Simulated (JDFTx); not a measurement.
# Geometry relaxation of GaP (part 2 of 2)

GaP (P6₃mc, 4 atoms in the cell); Kohn-Sham DFT of a periodic cell, LDA, PseudoDojo-SR-LDA-0.4.1-standard, no spin polarisation (JDFTx 1.7.0 (patched build)); cutoff 1088.45 eV, 6×6×3 k-mesh, fermi-dirac of 0.05 eV. The structure derives from a Materials Project entry.

Geometry of the input (Å; fractional positions):
```
3.8417  0.0000  0.0000
-1.9209  3.3270  0.0000
0.0000  0.0000  6.3329
Ga 0.3333  0.6667  0.0001
Ga 0.6667  0.3333  0.5001
P  0.3333  0.6667  0.3739
P  0.6667  0.3333  0.8739
```

**The program's output, continued**
```
-------- Electronic minimization -----------
Will mix electronic density at each iteration.
	FillingsUpdate:  mu: +0.300569862  nElectrons: 36.000000
	FillingsUpdate:  mu: +0.315880177  nElectrons: 36.000000
SCF: Cycle:  0   F: -148.021351500375431   dF: -1.715e-03   |Residual|: 5.287e-03   |deigs|: 5.655e-04
	FillingsUpdate:  mu: +0.315593190  nElectrons: 36.000000
SCF: Cycle:  1   F: -148.021367071415312   dF: -1.557e-05   |Residual|: 2.265e-03   |deigs|: 9.636e-04
	FillingsUpdate:  mu: +0.315352944  nElectrons: 36.000000
SCF: Cycle:  2   F: -148.021372848045161   dF: -5.777e-06   |Residual|: 8.810e-04   |deigs|: 7.709e-04
	FillingsUpdate:  mu: +0.315351379  nElectrons: 36.000000
SCF: Cycle:  3   F: -148.021373486139538   dF: -6.381e-07   |Residual|: 2.841e-04   |deigs|: 1.608e-04
	FillingsUpdate:  mu: +0.315313571  nElectrons: 36.000000
SCF: Cycle:  4   F: -148.021373676899344   dF: -1.908e-07   |Residual|: 2.088e-04   |deigs|: 5.357e-05
	FillingsUpdate:  mu: +0.315313771  nElectrons: 36.000000
SCF: Cycle:  5   F: -148.021373731564864   dF: -5.467e-08   |Residual|: 4.558e-05   |deigs|: 3.677e-05
	FillingsUpdate:  mu: +0.315314293  nElectrons: 36.000000
SCF: Cycle:  6   F: -148.021373748485047   dF: -1.692e-08   |Residual|: 3.183e-05   |deigs|: 5.721e-06
	FillingsUpdate:  mu: +0.315313156  nElectrons: 36.000000
SCF: Cycle:  7   F: -148.021373754574313   dF: -6.089e-09   |Residual|: 1.093e-05   |deigs|: 7.493e-06
	FillingsUpdate:  mu: +0.315313009  nElectrons: 36.000000
SCF: Cycle:  8   F: -148.021373756856121   dF: -2.282e-09   |Residual|: 8.522e-06   |deigs|: 5.148e-06
	FillingsUpdate:  mu: +0.315313663  nElectrons: 36.000000
SCF: Cycle:  9   F: -148.021373757818708   dF: -9.626e-10   |Residual|: 7.071e-06   |deigs|: 6.263e-06
	FillingsUpdate:  mu: +0.315313536  nElectrons: 36.000000
SCF: Cycle: 10   F: -148.021373758246114   dF: -4.274e-10   |Residual|: 3.177e-06   |deigs|: 4.397e-06
SCF: Converged (|Delta E|<1.000000e-09 for 2 iters).

Setting wave functions to eigenvectors of Hamiltonian
# Lattice vectors:
R =
[      7.17406     -3.58703            0  ]
[ -6.77834e-13      6.21291            0  ]
[            0            0      11.8243  ]
unit cell volume = 527.028

# Strain tensor in Cartesian coordinates:
[   -0.0118103  -9.3274e-14            0  ]
[ -9.33682e-14   -0.0118103            0  ]
[            0            0     -0.01197  ]

# Stress tensor in Cartesian coordinates [Eh/a0^3]:
[ -1.71398e-06            0            0  ]
[            0 -1.71398e-06            0  ]
[            0            0   -3.959e-06  ]

# Ionic positions in cartesian coordinates:
ion Ga  -0.000000000016861   4.141943310591898   0.000896020713364 1
ion Ga   3.587028127954077   2.070971655270906   5.913024955997451 1
ion P  -0.000000000016861   4.141943310591898   4.421376422830127 1
ion P   3.587028127954077   2.070971655270906  10.333505358114216 1

# Forces in Cartesian coordinates:
force Ga  -0.000000000000000  -0.000000000000000   0.000031349669431 1
force Ga  -0.000000000000000  -0.000000000000000   0.000031349669431 1
force P   0.000000000000000   0.000000000000000  -0.000031677248858 1
force P  -0.000000000000000  -0.000000000000000  -0.000031677248858 1

# Energy components:
   Eewald =      -97.5484229057612566
       EH =       51.6802264441987091
     Eloc =     -131.8163053545021910
      Enl =      -73.8836936756364366
      Exc =      -45.3079446691037262
 Exc_core =       18.6752051043145251
       KE =      130.1795613051749569
-------------------------------------
     Etot =     -148.0213737513154229
       TS =        0.0000000069306795
-------------------------------------
        F =     -148.0213737582461135

LatticeMinimize: Iter:   2  F: -148.021373758246114  |grad|_K:  3.059e-04  alpha:  1.000e+00  linmin:  9.165e-01

#--- Lowdin population analysis ---
# oxidation-state Ga +0.079 +0.079
# oxidation-state P -0.033 -0.033

-------- Electronic minimization -----------
Will mix electronic density at each iteration.
	FillingsUpdate:  mu: +0.315313536  nElectrons: 36.000000
	FillingsUpdate:  mu: +0.314946920  nElectrons: 36.000000
SCF: Cycle:  0   F: -148.021374422699637   dF: -1.522e-06   |Residual|: 1.377e-04   |deigs|: 3.825e-06
	FillingsUpdate:  mu: +0.314954043  nElectrons: 36.000000
SCF: Cycle:  1   F: -148.021374457634806   dF: -3.494e-08   |Residual|: 6.269e-05   |deigs|: 2.437e-05
	FillingsUpdate:  mu: +0.314959965  nElectrons: 36.000000
SCF: Cycle:  2   F: -148.021374464844484   dF: -7.210e-09   |Residual|: 2.040e-05   |deigs|: 2.064e-05
	FillingsUpdate:  mu: +0.314960027  nElectrons: 36.000000
SCF: Cycle:  3   F: -148.021374465949890   dF: -1.105e-09   |Residual|: 1.863e-05   |deigs|: 1.828e-06
	FillingsUpdate:  mu: +0.314960213  nElectrons: 36.000000
SCF: Cycle:  4   F: -148.021374466254372   dF: -3.045e-10   |Residual|: 1.254e-05   |deigs|: 1.857e-06
	FillingsUpdate:  mu: +0.314960774  nElectrons: 36.000000
SCF: Cycle:  5   F: -148.021374466375477   dF: -1.211e-10   |Residual|: 6.992e-06   |deigs|: 1.704e-06
SCF: Converged (|Delta E|<1.000000e-09 for 2 iters).

Setting wave functions to eigenvectors of Hamiltonian
# Lattice vectors:
R =
[      7.17531     -3.58766            0  ]
[ -6.68218e-13        6.214            0  ]
[            0            0      11.8293  ]
unit cell volume = 527.436

# Strain tensor in Cartesian coordinates:
[   -0.0116376 -9.19255e-14            0  ]
[ -9.20437e-14   -0.0116376            0  ]
[            0            0   -0.0115508  ]

# Stress tensor in Cartesian coordinates [Eh/a0^3]:
[  3.78355e-07            0            0  ]
[            0  3.78355e-07            0  ]
[            0            0 -9.30424e-07  ]

# Ionic positions in cartesian coordinates:
ion Ga  -0.000000000016858   4.142667206604068   0.001334716716256 1
ion Ga   3.587655040290285   2.071333603276991   5.915971643347232 1
ion P  -0.000000000016858   4.142667206604068   4.422813704354687 1
ion P   3.587655040290285   2.071333603276991  10.337450630985664 1

# Forces in Cartesian coordinates:
force Ga  -0.000000000000000   0.000000000000000  -0.000024170114956 1
force Ga   0.000000000000000  -0.000000000000000  -0.000024170114956 1
force P   0.000000000000000   0.000000000000000   0.000023314326163 1
force P  -0.000000000000000   0.000000000000000   0.000023314326163 1

# Energy components:
   Eewald =      -97.5235687286823349
       EH =       51.6936360268072619
     Eloc =     -131.8533343251781957
      Enl =      -73.8850418298604126
      Exc =      -45.3070689405237133
 Exc_core =       18.6752051037046378
       KE =      130.1787982342854377
-------------------------------------
     Etot =     -148.0213744594473440
       TS =        0.0000000069281273
-------------------------------------
        F =     -148.0213744663754767

LatticeMinimize: Iter:   3  F: -148.021374466375477  |grad|_K:  8.397e-05  alpha:  1.000e+00  linmin: -1.697e-01

#--- Lowdin population analysis ---
# oxidation-state Ga +0.079 +0.079
# oxidation-state P -0.033 -0.033

-------- Electronic minimization -----------
Will mix electronic density at each iteration.
	FillingsUpdate:  mu: +0.314960774  nElectrons: 36.000000
	FillingsUpdate:  mu: +0.314915573  nElectrons: 36.000000
SCF: Cycle:  0   F: -148.021374447697013   dF: -1.345e-07   |Residual|: 9.188e-05   |deigs|: 1.809e-06
	FillingsUpdate:  mu: +0.314919122  nElectrons: 36.000000
SCF: Cycle:  1   F: -148.021374466305730   dF: -1.861e-08   |Residual|: 4.684e-05   |deigs|: 3.617e-06
	FillingsUpdate:  mu: +0.314922058  nElectrons: 36.000000
SCF: Cycle:  2   F: -148.021374471007505   dF: -4.702e-09   |Residual|: 1.544e-05   |deigs|: 3.152e-06
	FillingsUpdate:  mu: +0.314922032  nElectrons: 36.000000
SCF: Cycle:  3   F: -148.021374471834861   dF: -8.274e-10   |Residual|: 5.762e-06   |deigs|: 1.500e-06
	FillingsUpdate:  mu: +0.314922141  nElectrons: 36.000000
SCF: Cycle:  4   F: -148.021374472093157   dF: -2.583e-10   |Residual|: 2.159e-06   |deigs|: 1.529e-06
SCF: Converged (|Delta E|<1.000000e-09 for 2 iters).

Setting wave functions to eigenvectors of Hamiltonian
# Lattice vectors:
R =
[      7.17514     -3.58757            0  ]
[ -6.69539e-13      6.21385            0  ]
[            0            0      11.8307  ]
unit cell volume = 527.476

# Strain tensor in Cartesian coordinates:
[   -0.0116613 -9.20969e-14            0  ]
[ -9.22256e-14   -0.0116613            0  ]
[            0            0   -0.0114298  ]

# Stress tensor in Cartesian coordinates [Eh/a0^3]:
[ -1.69821e-08            0            0  ]
[            0 -1.69821e-08            0  ]
[            0            0  2.82951e-07  ]

# Ionic positions in cartesian coordinates:
ion Ga  -0.000000000016858   4.142567812046839   0.001052638136253 1
ion Ga   3.587568962078731   2.071283905998377   5.916413566983349 1
ion P  -0.000000000016858   4.142567812046839   4.423637336592343 1
ion P   3.587568962078731   2.071283905998377  10.338998265439439 1

# Forces in Cartesian coordinates:
force Ga  -0.000000000000000   0.000000000000000   0.000073613476983 1
force Ga  -0.000000000000000  -0.000000000000000   0.000073613476983 1
force P   0.000000000000000   0.000000000000000  -0.000059607107883 1
force P  -0.000000000000000  -0.000000000000000  -0.000059607107883 1

# Energy components:
   Eewald =      -97.5211064223106945
       EH =       51.6949632070295237
     Eloc =     -131.8570002549692788
      Enl =      -73.8851225075666633
      Exc =      -45.3069818086579730
 Exc_core =       18.6752051041266967
       KE =      130.1786682171387213
-------------------------------------
     Etot =     -148.0213744652096750
       TS =        0.0000000068834957
-------------------------------------
        F =     -148.0213744720931572

LatticeMinimize: Iter:   4  F: -148.021374472093157  |grad|_K:  1.345e-04  alpha:  1.000e+00  linmin:  8.076e-01
LatticeMinimize: Converged (|Delta F|<1.000000e-06 for 2 iters).

#--- Lowdin population analysis ---
# oxidation-state Ga +0.079 +0.079
# oxidation-state P -0.033 -0.033

Dumping 'run.eigStats' ...
	eMin: -0.259178 at state 6 ( [ +0.000000 +0.500000 +0.000000 ] spin 0 )
	HOMO: +0.291810 at state 0 ( [ +0.000000 +0.000000 +0.000000 ] spin 0 )
	mu  : +0.314922
	LUMO: +0.339123 at state 0 ( [ +0.000000 +0.000000 +0.000000 ] spin 0 )
	eMax: +0.597759 at state 7 ( [ +0.000000 +0.500000 +0.333333 ] spin 0 )
	HOMO-LUMO gap: +0.047314
	Optical gap  : +0.047314 at state 0 ( [ +0.000000 +0.000000 +0.000000 ] spin 0 )
Done!
```

**Trajectory as extended XYZ (Å, eV, eV/Å), 5 frames, from step=0 to step=4**
```
4
Lattice="3.8417 0.0000 0.0000 -1.9209 3.3270 0.0000 0.0000 0.0000 6.3329" Properties=species:S:1:pos:R:3:forces:R:3 step=0 energy=-4027.84056
Ga    0.0000    2.2180    0.0003    0.0000   0.0000  -0.0063
Ga    1.9209    1.1090    3.1668    0.0000   0.0000  -0.0063
P     0.0000    2.2180    2.3682    0.0000   0.0000   0.0063
P     1.9209    1.1090    5.5346    0.0000   0.0000   0.0063
4
Lattice="3.8324 -0.0000 0.0000 -1.9162 3.3189 0.0000 0.0000 0.0000 6.3174" Properties=species:S:1:pos:R:3:forces:R:3 step=1 energy=-4027.85031
Ga    0.0000    2.2126    0.0001    0.0000   0.0000   0.0037
Ga    1.9162    1.1063    3.1588    0.0000   0.0000   0.0037
P     0.0000    2.2126    2.3626    0.0000   0.0000   0.0003
P     1.9162    1.1063    5.5212    0.0000   0.0000   0.0003
4
Lattice="3.7963 -0.0000 0.0000 -1.8982 3.2877 0.0000 0.0000 0.0000 6.2572" Properties=species:S:1:pos:R:3:forces:R:3 step=2 energy=-4027.86677
Ga    0.0000    2.1918    0.0005    0.0000   0.0000   0.0016
Ga    1.8982    1.0959    3.1290    0.0000   0.0000   0.0016
P     0.0000    2.1918    2.3397    0.0000   0.0000  -0.0016
P     1.8982    1.0959    5.4683    0.0000   0.0000  -0.0016
4
Lattice="3.7970 -0.0000 0.0000 -1.8985 3.2883 0.0000 0.0000 0.0000 6.2598" Properties=species:S:1:pos:R:3:forces:R:3 step=3 energy=-4027.86679
Ga    0.0000    2.1922    0.0007    0.0000   0.0000  -0.0012
Ga    1.8985    1.0961    3.1306    0.0000   0.0000  -0.0012
P     0.0000    2.1922    2.3405    0.0000   0.0000   0.0012
P     1.8985    1.0961    5.4703    0.0000   0.0000   0.0012
4
Lattice="3.7969 -0.0000 0.0000 -1.8985 3.2882 0.0000 0.0000 0.0000 6.2605" Properties=species:S:1:pos:R:3:forces:R:3 step=4 energy=-4027.86679
Ga    0.0000    2.1922    0.0006    0.0000   0.0000   0.0038
Ga    1.8985    1.0961    3.1308    0.0000   0.0000   0.0038
P     0.0000    2.1922    2.3409    0.0000   0.0000  -0.0031
P     1.8985    1.0961    5.4712    0.0000   0.0000  -0.0031
```

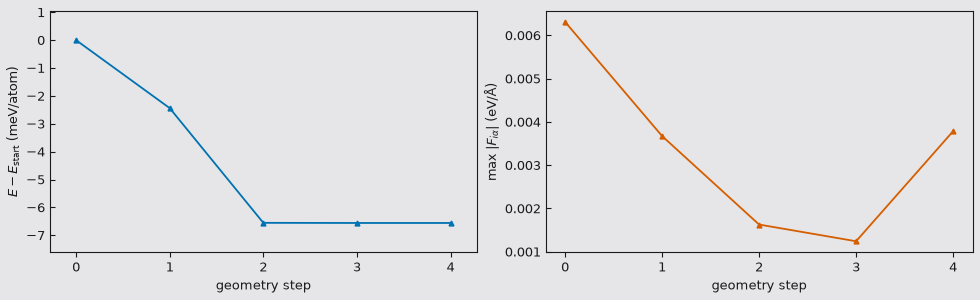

Progress of the relaxation, step by step (steps are counted from 0).

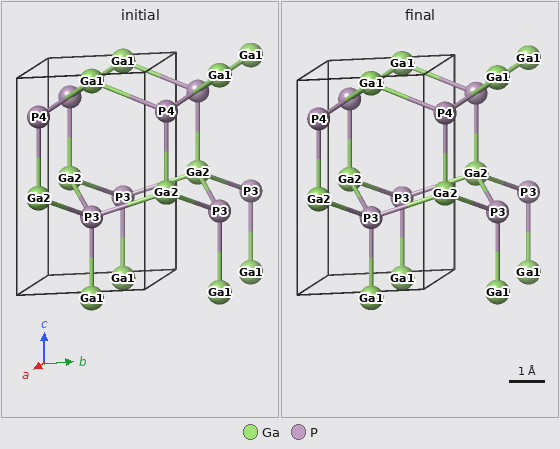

Before (left) and after (right) the relaxation, at one scale (ball-and-stick view of the cell of the calculation, repeated 2 × 2 × 1, seen slightly off an axis). Over 4 geometry steps the energy falls by 6.6 meV per atom. The largest force component goes from 0.0063 to 0.0038 eV/Å. No atom moves by more than 0.005 Å relative to the cell. The volume changes by −3.4 %, with a = b 3.842 → 3.797 Å (−1.2 %), c 6.333 → 6.261 Å (−1.1 %). Distances before and after: Ga1–P3 2.368 → 2.340 Å, Ga1–P4 2.357 → 2.330 Å. The space group stays P6_3mc (No. 186). (Atoms are counted from 1 in the order of the input.)

The command was `jdftx -c 1 -i GaP.in -o GaP.out`.
